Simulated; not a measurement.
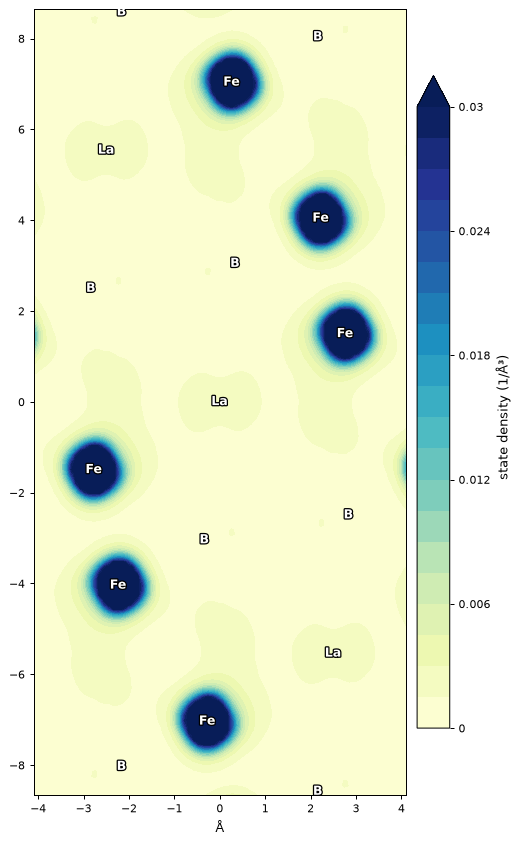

*LaFe₁₂B₆. Density of the Kohn–Sham states from −1.2 to 0.0 eV about the Fermi level (the filled states just under the Fermi level), scaled to one electron a cell: a map on the (110) plane of the conventional cell.*

Space group R-3m; spin-polarised. Net moment 18.3 μB in the 19-atom cell of the calculation; other magnetic orders weren't tried. The cell comes from a database of computed structures, not from a measurement.

Computed with DFT PBE, scalar-relativistic, plane waves, PAW.

In a PAW calculation such maps are meaningful between the atoms, not at the nuclei.

Input

```
crystal:
  lattice:
    - [4.7966938449, 2.7693724826, 2.498702]
    - [-4.7966938449, 2.7693724826, 2.498702]
    - [0.0, -5.5387449652, 2.498702]
  atoms:
    - { symbol: La, position: [0.0, 0.0, 0.0], spin: -0.1 }
    - { symbol: Fe, position: [0.866902, 0.133098, 0.5], spin: 1.15 }
    - { symbol: Fe, position: [0.133098, 0.5, 0.866902], spin: 1.15 }
    - { symbol: Fe, position: [0.5, 0.866902, 0.133098], spin: 1.15 }
    - { symbol: Fe, position: [0.866902, 0.5, 0.133098], spin: 1.15 }
    - { symbol: Fe, position: [0.5, 0.133098, 0.866902], spin: 1.15 }
    - { symbol: Fe, position: [0.133098, 0.866902, 0.5], spin: 1.15 }
    - { symbol: Fe, position: [0.811102, 0.540785, 0.540785], spin: 1.97 }
    - { symbol: Fe, position: [0.540785, 0.540785, 0.811102], spin: 1.97 }
    - { symbol: Fe, position: [0.540785, 0.811102, 0.540785], spin: 1.97 }
    - { symbol: Fe, position: [0.188898, 0.459215, 0.459215], spin: 1.97 }
    - { symbol: Fe, position: [0.459215, 0.459215, 0.188898], spin: 1.97 }
    - { symbol: Fe, position: [0.459215, 0.188898, 0.459215], spin: 1.97 }
    - { symbol: B, position: [0.321252, 0.771783, 0.771783], spin: -0.11 }
    - { symbol: B, position: [0.771783, 0.771783, 0.321252], spin: -0.11 }
    - { symbol: B, position: [0.771783, 0.321252, 0.771783], spin: -0.11 }
    - { symbol: B, position: [0.678748, 0.228217, 0.228217], spin: -0.11 }
    - { symbol: B, position: [0.228217, 0.228217, 0.678748], spin: -0.11 }
    - { symbol: B, position: [0.228217, 0.678748, 0.228217], spin: -0.11 }
magnetization:
  spin_polarized: true
basis:
  ecutwfc: 500
  fft_grid_basis: typed
kpoints:
  mp_grid: { grid: [6, 6, 6] }
hamiltonian:
  xc: pbe
  pseudopotentials: { kind: paw }
scf:
  occupations: { method: gaussian, width: 0.05 }
  n_extra_bands: 29
output:
  forces: true
  stress: false
  eigenvalues: true
  bader: false
  write_density: false
  volumetric_format: npy
  populations: true
  band_densities:
    - { e_range: [-0.25, 0.25] }
    - { e_range: [-1.2, 0.0] }
    - { e_range: [0.0, 1.2] }
    - { e_range: [-6.34, -4.21] }
    - { e_range: [-4.21, -2.11] }
    - { e_range: [-10.86, -7.19] }
    - { e_range: [-15.84, -15.64] }
  dos:
    e_range: [-30, 8]
    de: 0.02
    method: { smearing: { sigma: 0.03, scheme: gaussian } }
    projected: { site_lists: { B: [B], Fe: [Fe], La: [La] } }
checkpoint:
  read: start.run
  write: ck
  compress: false
  write_wavefunctions: false
  write_every: 100000
```

Command:

```sh
dft run input.yaml --threads 4 --pin off --max-ram 8192MiB --backend cpu --events-out ev --progress --plain --runs-dir out
```

The picture shows the conventional cell (a = 9.59 Å, b = 9.59 Å, c = 7.50 Å, α = 90.00°, β = 90.00°, γ = 120.00°).

What is the character of these states?

Answer. Löwdin projections on the PAW files' atomic orbitals give Fe 3d (90 %).
In space (atomic cells sized by Bader volumes) the density divides as Fe about 90 %, B little and La little.
Up and down spins contribute about equally.
Little of the density lies between the atoms' surroundings.

The run took 2 min on 4 threads of Arm Neoverse N1, on a shared host, peak memory 2.1 GiB.
